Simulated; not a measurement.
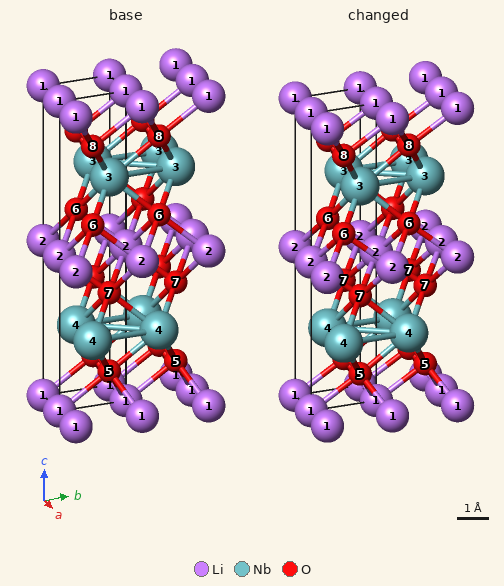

Left: crystalline LiNbO2 (set up in P6_3/mmc). Right: the same structure after one change, at the same scale. Style: ball-and-stick. Shown: the cell of the calculation, repeated 2 × 2 × 1 with one cell outlined, slightly off an axis.

All numbers below come from DFT r2SCAN, scalar-relativistic, plane waves, PAW. Set-up: plane-wave cutoff 500 eV; k-point mesh 12 × 12 × 4; occupations gaussian; smearing width 0.02 eV; no spin polarisation.

The crystal is put under a hydrostatic pressure of 15 GPa. Cell and atoms are relaxed at that pressure.

> And its effect?

Energy change: +31.4 meV per atom. The pressure goes from 0.0 to 15.0 GPa. The gap on the k-mesh: 1.84 eV before, 1.91 eV after. The drawn cell changes as follows: a = b 2.903 → 2.848 Å (−1.9 %), c 10.435 → 10.019 Å (−4.0 %); the volume changes by −7.6 %. The largest moves relative to the cell, 0.047 Å, are those of O5, O6, O7 and O8. O6 goes along −c. Nb and Li stay in place. Some distances before and after: Li–O 2.112 → 2.028 Å, Nb–Nb 2.903 → 2.848 Å, Nb–O 2.136 → 2.107 Å. The space group stays P6_3/mmc (No. 194).

Of two of the runs behind this (inputs of 8 atoms), the shorter took 12 s of wall time and the longer 85 s, on 2 threads of AMD EPYC 9R45 (Zen 5) or Intel Xeon at 2.5 GHz (Skylake/Cascade Lake). For example: r2SCAN cell relaxation, 12 s. The hosts were shared, and the program was a development build.
